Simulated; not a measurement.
# Ti: geometry relaxation (part 2 of 2)

The same run, continued: Ti (slab, 4 atoms in the cell); DFT r2SCAN, scalar-relativistic, plane waves, PAW, no spin polarisation; cutoff 500 eV, 12×12×1 k-mesh, Gaussian smearing of 0.1 eV. The structure derives from an entry of the Crystallography Open Database. The input holds or restrains some coordinates. Forces given for the steps count only the free coordinates. It belongs to a series of runs on one base structure; here: clean slab, lower half held.

Geometry of the input (Å; fractional positions):
```
2.9358  0.0000  0.0000
-1.4679  2.5425  0.0000
0.0000  0.0000  23.9543
Ti 0.6667  0.3333  0.3548
Ti 0.3333  0.6667  0.4516
Ti 0.6667  0.3333  0.5484
Ti 0.3333  0.6667  0.6452
```

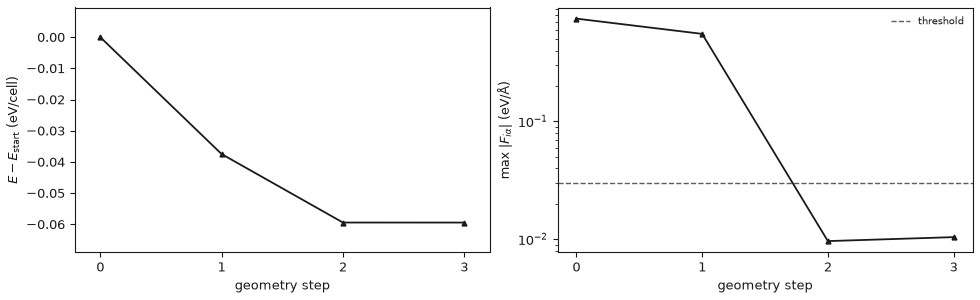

**Figure 1.** Progress of the restrained relaxation, step by step (the first geometry is step 0 here and step 1 in the log).

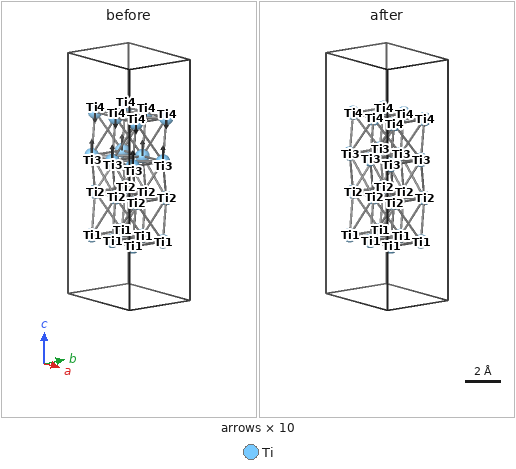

**Figure 2.** Before (left) and after (right) the restrained relaxation, at one scale (ball-and-stick view of the 3 × 2 repeat of the cell, with the vacuum cut short, seen slightly off an axis). The black arrows give the displacements, magnified 10 times. The atom that moves furthest is Ti3 (0.096 Å). The cell doesn't change. Among the contacts that change: Ti3–Ti4 2.872 → 2.741 Å, Ti2–Ti3 2.872 → 2.949 Å. Over 3 geometry steps the energy falls by 59.4 meV per cell of the calculation. The largest force component goes from 0.75 to 0.01 eV/Å. (Atoms are counted from 1 in the order of the input.)

```
WARN: The output density's exchange-correlation potential varies sharply where the density is thin. Do not read a vacuum level from v_tot or v_xc, or from such a field of the output density. On a cell that repeats whose density bears no net charge and no dipole along the vacuum's axis use v_es (v_loc + v_h of the components); under efield.dipole_correction with no amplitude use v_es + v_field, which holds any external_charges[].barrier, or the levels of the report's work_function block, which leave it out; under a non-zero efield.amplitude the vacuum is tilted and has no level; on a cell that repeats and bears such a dipole with no correction it is tilted too, and efield.dipole_correction with no amplitude gives each side of its ramp a level where efield: is served; in a cell that repeats whose density bears a net charge (total_charge, or a fill off its count) it is curved and has none; of a slab under crystal.periodic whose density bears no net charge use v_es, which has a level on each side, short of where the two are joined; of another it falls or rises all the way out and has none; of a slab beside external_charges read slab_vacuum_level instead, which it has where they leave it neutral. The grid or the basis barely resolves most such structure, and the values can differ between equally converged runs; as a rule a tighter scf.convergence.dr2_threshold does not remove it. Where the density itself ripples (under the LDA too) a higher basis.ecutwfc lessens it. The files hold the spikes' plane waves up to the density's cutoff. Files: v_tot_of_output_density and the like, and their columns of v_z.tsv (output.write_potential); v_xc_of_output_density and the like, and their columns of v_comp_z.tsv (output.write_potential_components). Measured: with its Gaussian average of σ = 0.25 Å subtracted twice, the exchange-correlation potential is over 0.1 eV at 1120 of the grid points where the equally averaged density (valence and model cores) is under 1e-3 e/Å³, and 0.724 eV at the most among them, at an averaged density of 1.2e-8 e/Å³. The input density's (outcome.potential() and, of a run that writes arrays, v_tot and v_xc) is over 0.1 eV, so measured, at 172 points of its own thin density, 0.216 eV at the most. See output.write_potential in the manual, Limitations
SCF converged after 2 iterations
Free energy (F): -10015.387902 eV
Harris-Foulkes:  -10015.387902 eV  (|F-HF|=3.33e-8)
Internal energy: -10015.347449 eV  (E = F + TS)
E sigma→0 (E₀):  -10015.367675 eV
Entropy (-TS):   -0.040453 eV (-10.113 meV/atom)
Fermi energy:    2.540734 eV
Dipole field:    D = 0.004128 V/Å  (p = 0.004079 e·Å, saw-weighted, corrected)
Work function:   Φ+ = 4.5536 eV   Φ− = 4.6525 eV
Levels:          The Fermi level and band energies are counted from a zero that moves with the ramp; work functions are not
--- Per-component energies (eV) ---
  E_band       = -1202.996150
  E_kinetic    = 1086.610542
  E_local      = -46490.464863  (includes V_loc(G=0)·N_el)
  E_nonlocal   = 31.126025
  E_hartree    = 22690.787552
  E_xc         = -368.588179
  E_vxc        = -527.368474  (∫ρ·V_xc dr)
  E_paw        = -4227.322008  (= ΣΔE_a)
  E_vpaw       = -721.195907  (= ΣTr[D̂ρ^β])
  E_aug_tail   = 0.000363  (compensation charges beyond the density's cutoff)
  E_vtau       = 36.748848  (kinetic-family band-sum trace: ∫τ·v_τ [+ j·A + Jᵃ·Aᵃ] dr)
  E_efield     = 0.000008  (sawtooth field / dipole correction)
  E_vefield    = -0.001356  (∫n·V_field dr)
  E_ewald      = 17263.516939
  E_core_change = -1.013829  (= ΣΔE_core)
  E_smearing   = -0.040453  (= −TS)
  E_closure    = 0.000000  (closes the sum)
  Σ components = -10015.387902   (vs F -10015.387902, Δ=0.00e0)
--- Forces (eV/Å), atoms counted from 1 ---
  atom   1  Ti     0.00000000     0.00000000     0.63631103
  atom   2  Ti    -0.00000000    -0.00000000    -0.64053835
  atom   3  Ti     0.00000000     0.00000000    -0.00605209
  atom   4  Ti    -0.00000000    -0.00000000     0.01025818
  max |Σ_I F_I| component: 2.12e-5 eV/Å
--- Band table (eV; the first three rows and the last of 19) ---
  k-point 0: bands = ["-56.8519", "-56.7484", "-56.6257", "-56.5071", "-32.2530", "-32.1752", "-31.8151", "-31.7308", "-31.7308", "-31.6369", "-31.6369", "-31.5422", "-31.5311", "-31.5311", "-31.4303", "-31.4303", "-3.6637", "-2.6629", "-1.3774", "-0.4869", "2.2640", "2.5224", "2.8960", "3.0700", "3.2897", "3.2897", "3.3603", "3.3603", "3.4473"]
  k-point 1: bands = ["-56.8466", "-56.7423", "-56.6209", "-56.5033", "-32.2417", "-32.1688", "-31.8283", "-31.7563", "-31.7387", "-31.6753", "-31.6458", "-31.5694", "-31.5384", "-31.5289", "-31.4589", "-31.4362", "-3.4636", "-2.4700", "-1.1938", "-0.3142", "2.1898", "2.4733", "2.7346", "2.9682", "3.1701", "3.2498", "3.3980", "3.4026", "3.4767"]
  k-point 2: bands = ["-56.8319", "-56.7257", "-56.6074", "-56.4930", "-32.2111", "-32.1525", "-31.8896", "-31.8210", "-31.7604", "-31.7485", "-31.6700", "-31.6501", "-31.5585", "-31.5370", "-31.5241", "-31.4524", "-2.8917", "-1.9284", "-0.6908", "0.1471", "1.9202", "2.2314", "2.3726", "2.7353", "2.8360", "3.0561", "3.3271", "3.5895", "3.6305"]
  k-point 18: bands = ["-56.7614", "-56.6446", "-56.5419", "-56.4453", "-32.1077", "-32.1066", "-32.0771", "-32.0551", "-32.0509", "-32.0079", "-31.8551", "-31.8317", "-31.7763", "-31.7201", "-31.6266", "-31.5847", "0.8328", "1.0883", "1.1276", "1.1955", "1.2647", "1.6788", "1.7458", "2.4647", "2.4766", "2.6046", "2.6564", "2.8842", "2.9361"]
--- Relaxed structure (4 steps of the walk, 4 accepted, 0 SCFs on fresh bases) ---
  F+E_penalty+E_count = -10015.38790181 eV   max|allowed force component| = 1.040e-2 eV/Å
  atoms:
    - { symbol: Ti, position: [0.6666666666666665, 0.3333333333333333, 0.3548425032] }
    - { symbol: Ti, position: [0.33333333333333326, 0.6666666666666666, 0.4516141677] }
    - { symbol: Ti, position: [0.6666666666666665, 0.3333333333333333, 0.5523764754611629] }
    - { symbol: Ti, position: [0.33333333333333326, 0.6666666666666666, 0.6423239430149233] }
```

## Trajectory as extended XYZ (Å, eV, eV/Å), 4 frames, from step=1 to step=4
```
4
Lattice="2.9358 0.0000 0.0000 -1.4679 2.5425 0.0000 0.0000 0.0000 23.9543" Properties=species:S:1:pos:R:3:forces:R:3 step=1 energy=-10015.32847
Ti    1.4679    0.8475    8.5000    0.0000   0.0000   0.5338
Ti    0.0000    1.6950   10.8181    0.0000   0.0000  -0.7461
Ti    1.4679    0.8475   13.1362    0.0000   0.0000   0.7461
Ti    0.0000    1.6950   15.4543    0.0000   0.0000  -0.5338
4
Lattice="2.9358 0.0000 0.0000 -1.4679 2.5425 0.0000 0.0000 0.0000 23.9543" Properties=species:S:1:pos:R:3:forces:R:3 step=2 energy=-10015.36594
Ti    1.4679    0.8475    8.5000    0.0000   0.0000   0.6757
Ti    0.0000    1.6950   10.8181    0.0000   0.0000  -0.6274
Ti    1.4679    0.8475   13.2592    0.0000   0.0000  -0.5538
Ti    0.0000    1.6950   15.3267    0.0000   0.0000   0.5050
4
Lattice="2.9358 0.0000 0.0000 -1.4679 2.5425 0.0000 0.0000 0.0000 23.9543" Properties=species:S:1:pos:R:3:forces:R:3 step=3 energy=-10015.38789
Ti    1.4679    0.8475    8.5000    0.0000   0.0000   0.6359
Ti    0.0000    1.6950   10.8181    0.0000   0.0000  -0.6399
Ti    1.4679    0.8475   13.2318    0.0000   0.0000  -0.0056
Ti    0.0000    1.6950   15.3864    0.0000   0.0000   0.0096
4
Lattice="2.9358 0.0000 0.0000 -1.4679 2.5425 0.0000 0.0000 0.0000 23.9543" Properties=species:S:1:pos:R:3:forces:R:3 step=4 energy=-10015.38790
Ti    1.4679    0.8475    8.5000    0.0000   0.0000   0.6362
Ti    0.0000    1.6950   10.8181    0.0000   0.0000  -0.6404
Ti    1.4679    0.8475   13.2318    0.0000   0.0000  -0.0061
Ti    0.0000    1.6950   15.3864    0.0000   0.0000   0.0104
```

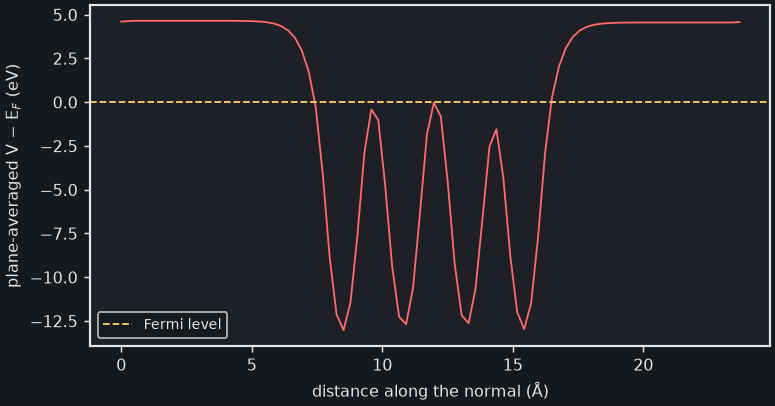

**Figure 3.** Plane average of the electrostatic potential energy of an electron across the cell, from the Fermi level. The vacuum level lies 4.55 eV above the Fermi level on the upper side and 4.65 eV on the lower.

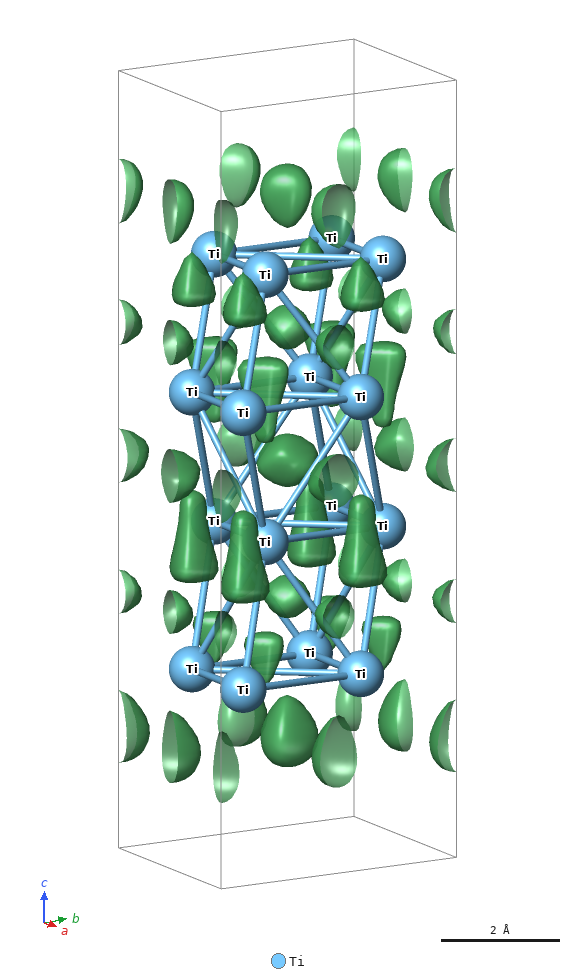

**Figure 4.** Isosurface of the ELF at 0.65 (green), seen slightly off an axis. Only the valence region is drawn (cores and ρ < 0.01 e/Å³ removed). Sticks mark near contacts. Values along the shortest contacts: Ti–Ti (2.74 Å): the ELF is about 0.20 at the midpoint (no localised pair between them). Ti–Ti (2.87 Å): the ELF is about 0.25 at the midpoint; no localised pair between them. In a PAW calculation such maps are meaningful between the atoms, not at the nuclei.

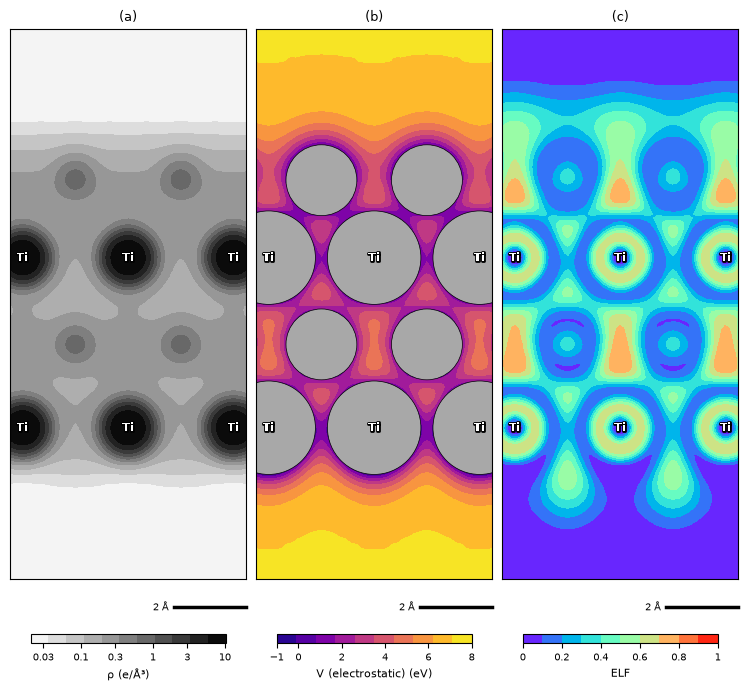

**Figure 5.** (a) valence pseudo-density; (b) electrostatic potential energy of an electron; (c) electron localisation function on the (11̄0) plane of the calculation cell, a cut from vacuum to vacuum. Grey discs, where drawn, cover atomic cores. Ti–Ti (2.94 Å): ρ is about 0.19 e/Å³ halfway; the ELF is about 0.25 at the midpoint (no localised pair between them). The density dies away to nearly zero in the vacuum. The strong features right at Ti lie inside the PAW spheres (semicore, d or f shells) and say nothing about bonding.

Time and hardware: a run of the r2SCAN relaxation behind this (4 atoms in its input) took 2 min on one thread of AMD EPYC 7R43 (Zen 3), with a peak memory of 0.89 GiB. Launch command: `dft run input.yaml --threads 1 --pin off --max-ram 2560MiB --backend cpu --events-out ev --progress --plain --runs-dir out`. The host was shared, so the time is rough. The program was a development build.
